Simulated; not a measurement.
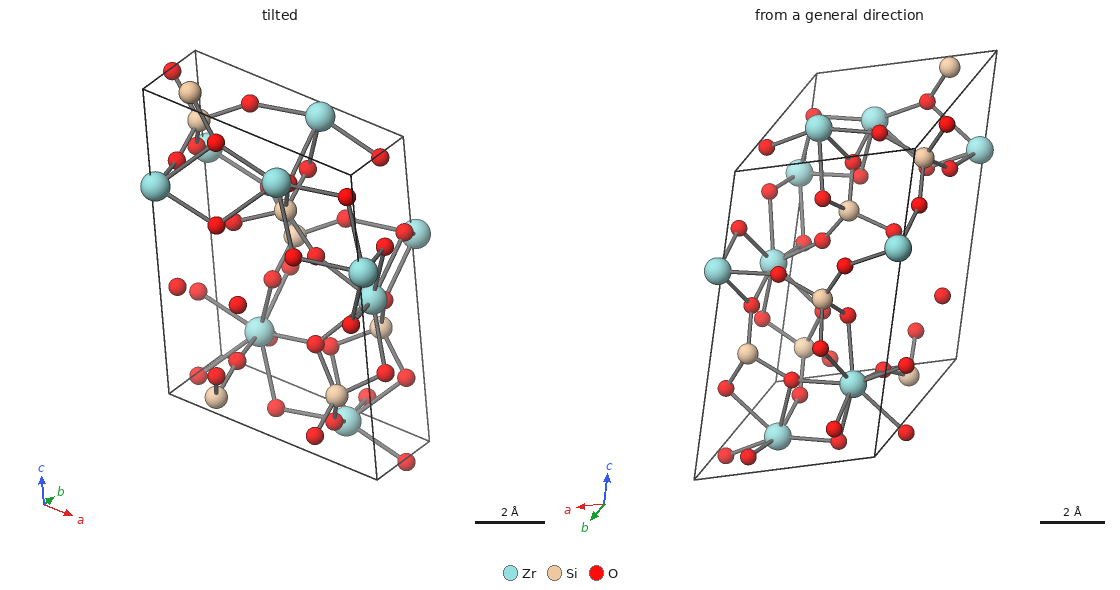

View slightly off an axis and from a general direction, drawn as a ball-and-stick model. One supercell is framed, with atoms on its boundary repeated. The host is ZrSiO₄, in a cell of 36 sites, and the cell is neutral.

### Where does the cell differ from the host, and how?

A zirconium vacancy. Around the empty site lie eight O at about 2.2 to 2.5 Å.

Results below were computed with DFT PBEsol, scalar-relativistic, plane waves, PAW; the settings were a basis cut at 420 eV, a 2×2×2 mesh of k-points, Gaussian smearing of 0.02 eV, collinear spins.

### Is there a net moment in the defective cell?

Yes, a net moment of 4.0 μB per cell in this solution.

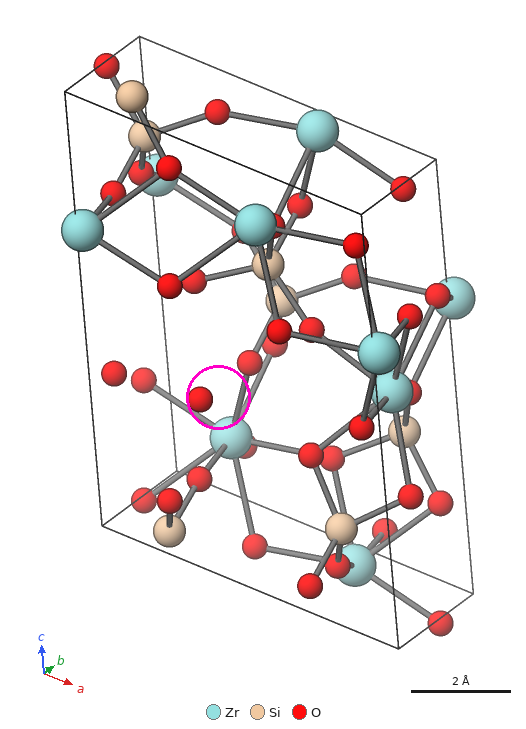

The same cell with a ring at the defect's site.

The atoms were relaxed in the host's cell with the program, DFT PBEsol, scalar-relativistic, plane waves, PAW.

Cost: the PBEsol relaxation behind this (35 atoms in its input) needed 87 s on 8 threads of Arm Neoverse V2, with a peak memory of 2.5 GiB. The machine was shared, so the time is rough. The program was a development build.
